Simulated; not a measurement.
## Run report: Si₄C₄N, single-point calculation (part 1 of 3)

System: Si₄C₄N (slab, 9 atoms in the cell).
Method: DFT PBEsol, scalar-relativistic, plane waves, PAW, spin-polarised.

The structure derives from an entry of the Crystallography Open Database. It belongs to a series of runs on one base structure; here: N lifted by +0.30 A from its best place. Figures and captions count atoms from 1; the log counts them from 0 in places.

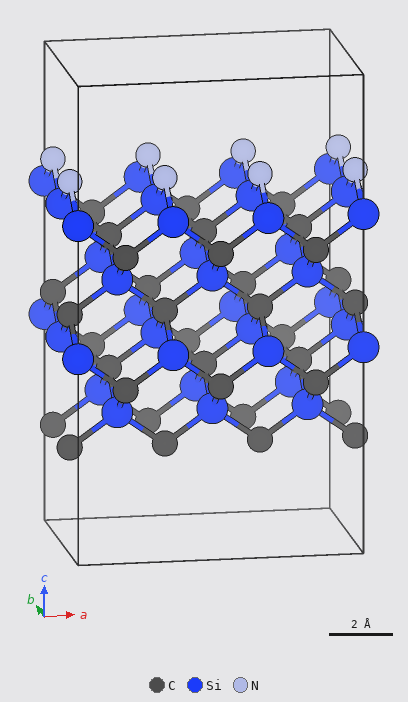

*The structure (ball-and-stick view of the 3 × 2 repeat of the cell, with the vacuum cut short, seen slightly off an axis).*

Near neighbours in the crystal (not all of them lie inside the picture): C has 2 Si at 1.89 Å; Si has 4 C at 1.88 to 1.89 Å; C has 4 Si at 1.88 to 1.90 Å; Si has 2 C at 1.90 Å and 2 N at 1.88 Å; N has 2 Si at 1.88 Å.

**Results in brief**

```json
{"quantity": "outcome", "value": "converged"}
{"quantity": "electrons treated", "value": "37"}
{"quantity": "free energy", "value": "−3847.2693 eV"}
{"quantity": "work function, top face", "value": "8.48 eV"}
{"quantity": "work function, bottom face", "value": "6.57 eV"}
{"quantity": "Fermi energy", "value": "−1.452 eV"}
{"quantity": "gap on the k-point mesh", "value": "none (metallic)"}
{"quantity": "net moment of the cell", "value": "−0.78 μB"}
{"quantity": "integrated absolute moment", "value": "1.11 μB"}
{"quantity": "work function (upper face)", "value": "8.48 eV"}
{"quantity": "largest force (length of the vector)", "value": "2.905 eV/Å"}
{"quantity": "hardware", "value": "2 threads of Intel Xeon @ 2.50GHz (Skylake/Cascade Lake), 32 GiB of memory available, shared host"}
{"quantity": "wall time", "value": "72 s (CPU time 2.3 min)"}
{"quantity": "peak memory", "value": "0.71 GiB"}
```

Warnings of the run: the exchange-correlation potential is rough where the density is thin.

**Input file**
```yaml
crystal:
  lattice:
    - [3.0806203182, 0.0, 0.0]
    - [0.0, 3.0806203182, 0.0]
    - [0.0, 0.0, 26.6241463104]
  atoms:
    - { symbol: C, position: [0.0, 0.5, 0.3192590629] }
    - { symbol: Si, position: [0.5, 0.5, 0.3601679335] }
    - { symbol: C, position: [0.5, 0.0, 0.4010768042] }
    - { symbol: Si, position: [0.0, 0.0, 0.4419856749] }
    - { symbol: C, position: [0.0, 0.5, 0.4830872636] }
    - { symbol: Si, position: [0.5, 0.5, 0.5238468577] }
    - { symbol: C, position: [0.5, 0.0, 0.5645528989] }
    - { symbol: Si, position: [0.0, 0.0, 0.6062020505] }
    - { symbol: "N", position: [0.0, 0.5, 0.646949403], spin: 3.0 }
basis:
  ecutwfc: 420
kpoints:
  mp_grid: { grid: [9, 9, 1] }
hamiltonian:
  xc: pbesol
scf:
  occupations: { method: gaussian, width: 0.05 }
output:
  forces: true
  stress: true
  eigenvalues: true
  populations: true
  write_density: true
  write_potential: true
  elf: true
  volumetric_format: npy
magnetization:
  spin_polarized: true
efield:
  axis: 3
  dipole_correction: true
  ramp_width: 0.04
```

Command:
```bash
dft run input.yaml --threads 2 --pin off --max-ram 5120MiB --backend cpu --events-out ev --progress --plain --runs-dir out
```

**What the program printed**
```
Engine: dft, x86_64-unknown-linux-gnu
Pseudopotentials: kind: paw
Pseudopotential: C, paw, valence charge 4, recommended cutoff 420 eV (normal), C.paw
Pseudopotential: Si, paw, valence charge 4, recommended cutoff 420 eV (normal), Si.paw
Pseudopotential: N, paw, valence charge 5, recommended cutoff 420 eV (normal), N.paw
Functional definition: PBEsol
  exchange = pbesol_x
  correlation = pbesol_c
Crystal: 9 atoms, lattice volume = 252.669 Å³
Basis set: ecut = 420 eV, 4985 PW (Γ), exchange–correlation on 48×48×360 points (8 copies of the dense FFT grid, shifted against one another)
Bands: 29, of which v1, the nominal top of the filled ones, is band 19 counted from 1 (18 counted from 0)
Symmetry: 4 space group operations
k-points: 25 of 81
Non-local potential: C, projectors of the file, l = 0: 2, l = 1: 2, l = 2: 1
Non-local potential: Si, projectors of the file, l = 0: 2, l = 1: 2, l = 2: 2
Non-local potential: N, projectors of the file, l = 0: 2, l = 1: 2, l = 2: 1
PAW form: soft (Blöchl's): semilocal exchange-correlation on the pseudo side does not see the compensation charge
PAW frozen core: C, regenerated for the run's functional, and the local potential with it (the file was generated under x = pbe(κ = 0.804, μ = 0.2195149727645171), c = pbe(β = 0.06672455060314922))
PAW frozen core: Si, regenerated for the run's functional, and the local potential with it (the file was generated under x = pbe(κ = 0.804, μ = 0.2195149727645171), c = pbe(β = 0.06672455060314922))
PAW frozen core: N, regenerated for the run's functional, and the local potential with it (the file was generated under x = pbe(κ = 0.804, μ = 0.2195149727645171), c = pbe(β = 0.06672455060314922))
PAW one-centre angular grid: C, 110 points (default); XC on 64 Gauss nodes
PAW one-centre angular grid: Si, 110 points (default); XC on 64 Gauss nodes
PAW one-centre angular grid: N, 110 points (default); XC on 64 Gauss nodes
Initial density: superposition of atomic densities (neutral atoms: chi_scale 0, normalization atom)
Starting moments: Σ|m| = 3 μB on 1 of 9 sites
Initial wavefunctions: pseudopotential atomic-orbital guess
Functional: x = pbesol(κ = 0.804, μ = 0.12345679012345678), c = pbesol(β = 0.046)
```
